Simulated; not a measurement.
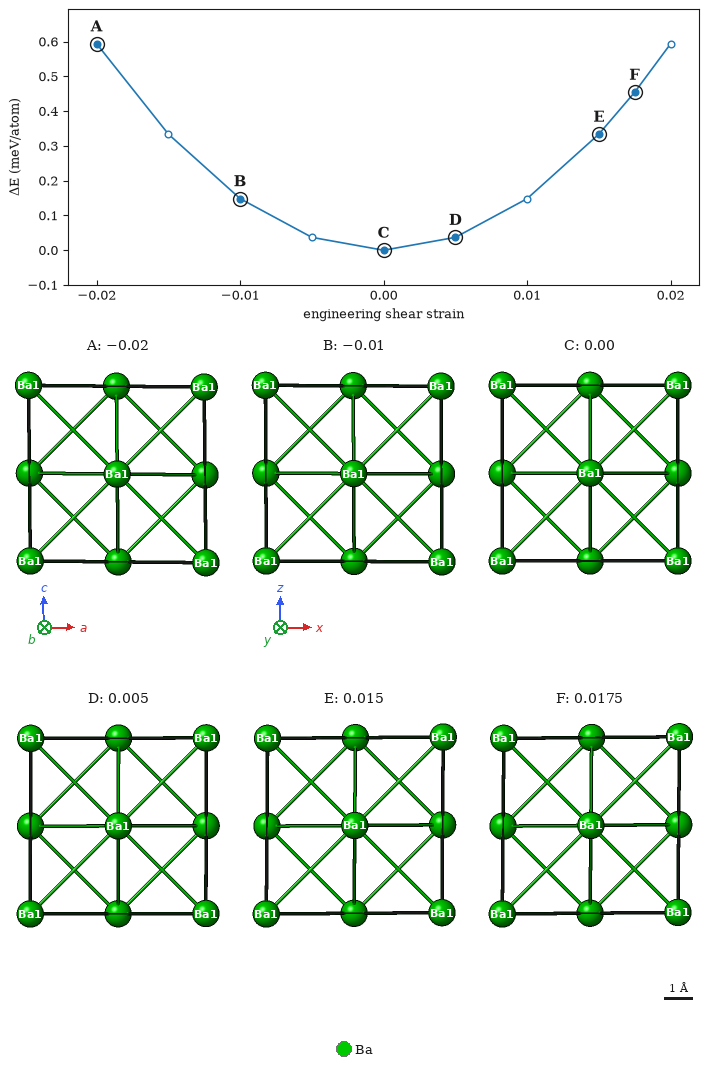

Energy scan for a crystal of Ba (Fm-3m), in which the cell is strained in shear in the xz plane, with the atoms kept at their fractional coordinates. x, y and z are the Cartesian axes of the input. The lettered frames are marked on the plot. Hollow markers are points alike by symmetry, not computed again. A ball-and-stick model of the conventional cell (4 times the calculation's cell), seen along the b axis. Lengths and directions refer to the drawn axes.

Computed with DFT LDA, scalar-relativistic, plane waves, PAW. Set-up: plane-wave cutoff 420 eV; k-point mesh 14 × 14 × 14; occupations gaussian; smearing width 0.15 eV; no spin polarisation. Energies (free energies at the smearing named) are counted from the cell as listed in its source, which wasn't relaxed.

Q: Read off the main features of the energy profile.

A: The lowest computed point lies at the strain 0.00 (0.00 meV/atom). The unrelaxed reference is under a pressure of −1.6 GPa. The distortion takes the space group from Fm-3m to Immm. At the strain −0.02 the cell of the drawing goes β 90.0° → 91.1°.

The computed points:

```tsv
engineering shear strain	ΔE (meV/atom)
−0.0200	0.59
−0.0150	0.33
−0.0100	0.15
−0.0050	0.04
0.0000	0.00
0.0050	0.04
0.0100	0.15
0.0150	0.33
0.0175	0.45
0.0200	0.59
```

Points that are alike by symmetry were computed once.

Time and hardware: 6 of the runs behind this (LDA single point) took 7.1 to 31 s of wall time each (median 29 s), on one thread (processor not recorded). The program was a development build.
